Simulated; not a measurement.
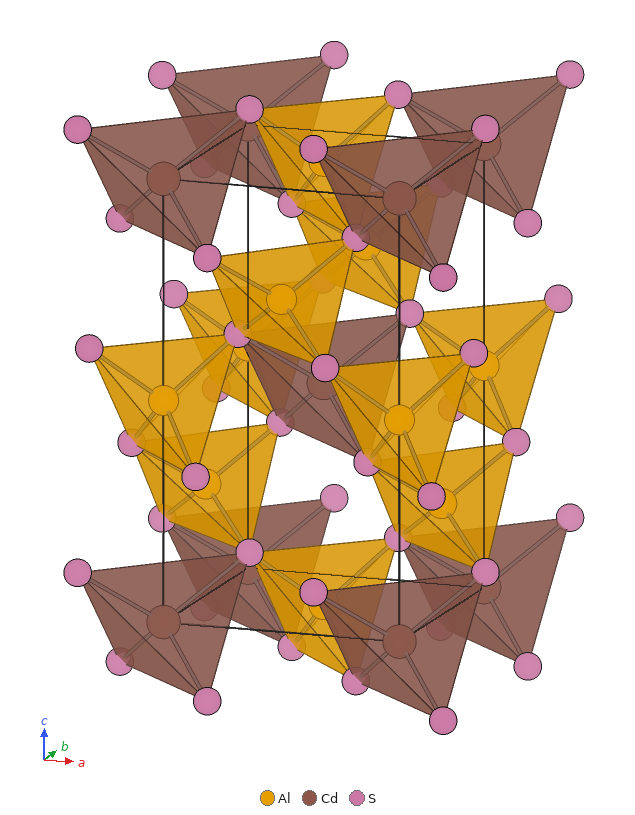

Structure drawing (polyhedral), viewed slightly off an axis. One conventional unit cell is framed, with atoms on its boundary repeated. A few atoms beyond the faces are included.

Al$_{2}$CdS$_{4}$, space group I-4 (No. 82), a = 5.596 Å, b = 5.596 Å, c = 10.169 Å, α = 90.00°, β = 90.00°, γ = 90.00°. The model was built from a structure listed in the Materials Project. Earlier steps of the study may have refined or changed the cell and positions. An electronic-structure calculation with the program was run on it.

This one geometry was computed with an electronic-structure code (DFT, plane waves, PAW) at six levels of theory: r2SCAN, PBE with spin-orbit coupling, dielectric-dependent PBE0 (fraction 1/eps_inf of PBE), HSE06, PBE0 and LDA. It was relaxed beforehand with r2SCAN.

Which level gives the highest pressure at this volume, and what does that say about its equilibrium volume?

Highest: PBE with spin-orbit coupling (1.6 GPa), which points to the largest equilibrium volume. Lowest, with the smallest volume: LDA (-2.6 GPa). Levels within 0.5 GPa of each other can't be told apart.

How does the band gap change with the level of theory?

LDA: a gap of 2.55 eV, indirect; PBE with spin-orbit coupling: a gap of 2.81 eV, indirect; r2SCAN: a gap of 3.36 eV, indirect; HSE06: a gap of 3.94 eV, indirect; dielectric-dependent PBE0 (fraction 1/eps_inf of PBE): a gap of 4.25 eV, indirect; PBE0: a gap of 4.63 eV, indirect.

Collect the results in a table.

| level | cutoff (eV) | k-mesh of the run's cell | gap (eV) | pressure (GPa) |
| --- | --- | --- | --- | --- |
| r2SCAN | 500 | 6×6×6 | 3.36 | 0.0 |
| PBE with spin-orbit coupling | 420 | 6×6×6 | 2.81 | 1.6 |
| dielectric-dependent PBE0 (fraction 1/eps_inf of PBE) | 420 | 4×4×4 | 4.25 | 0.3 |
| HSE06 | 420 | 4×4×4 | 3.94 | 0.1 |
| PBE0 | 420 | 4×4×4 | 4.63 | 0.0 |
| LDA | 420 | 6×6×6 | 2.55 | -2.6 |

Gaps are taken on the k-mesh or band path of each run.

Cost: 6 timed runs behind this (inputs of 7 atoms) needed 12 s to 2.6 min of wall time each (median 90 s), on 2 threads of AMD EPYC 7R13 (Zen 3), plus one NVIDIA H100 GPU for 4 of the runs. Of these: LDA single point, 12 s on 2 threads; r2SCAN single point, 24 s on 2 threads; PBE0 single point, 2.3 min on one NVIDIA H100 GPU, with 2 threads; HSE06 single point, 2.3 min on one NVIDIA H100 GPU, with 2 threads. Each time covers all that its run computed. The hosts were shared, so the times are rough. The program was a development build.
